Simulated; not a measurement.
A periodic structure is given below.

```
Ta N
1.0
     2.92749    0.00000    0.00000
     0.00000    2.92749    0.00000
     0.00000    0.00000    4.35800
Ta N
2 2
Cartesian
  1.4637 1.4637 0.0000
  0.0000 0.0000 2.1790
  0.0000 0.0000 0.0000
  1.4637 1.4637 2.1790
```

**What crystal do these data define?**

The stoichiometry is TaN. The symmetry is that of I4/mmm (No. 139), on a body-centred tetragonal lattice. Atoms per cell: 4 (2 Ta, 2 N). Every Ta atom has twelve Ta and six N (2.93 to 3.01 Å to Ta, 2.07 to 2.18 Å to N) as neighbours. N is linked to six Ta in an octahedral arrangement at 2.07 to 2.18 Å. The bonds build a three-dimensional framework.

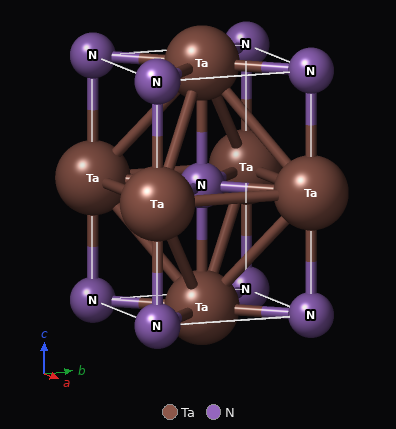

The image is a ball-and-stick drawing of a crystal, viewed slightly off an axis. Lines trace the edges of the conventional unit cell. Colours: tantalum brown, nitrogen purple.

The structure was taken from a structure as deposited in the Crystallography Open Database. The cell was then strained or its atoms displaced on purpose. It was run through an electronic-structure code as a DFT input.

At this level of theory the cell isn't at rest (compressed, at 47 GPa), so its distances can differ from those at equilibrium, the more so the softer the solid.

The LDA single point behind this (2 atoms in its input) took 7.4 s on one thread (processor not recorded). The program was a development build.
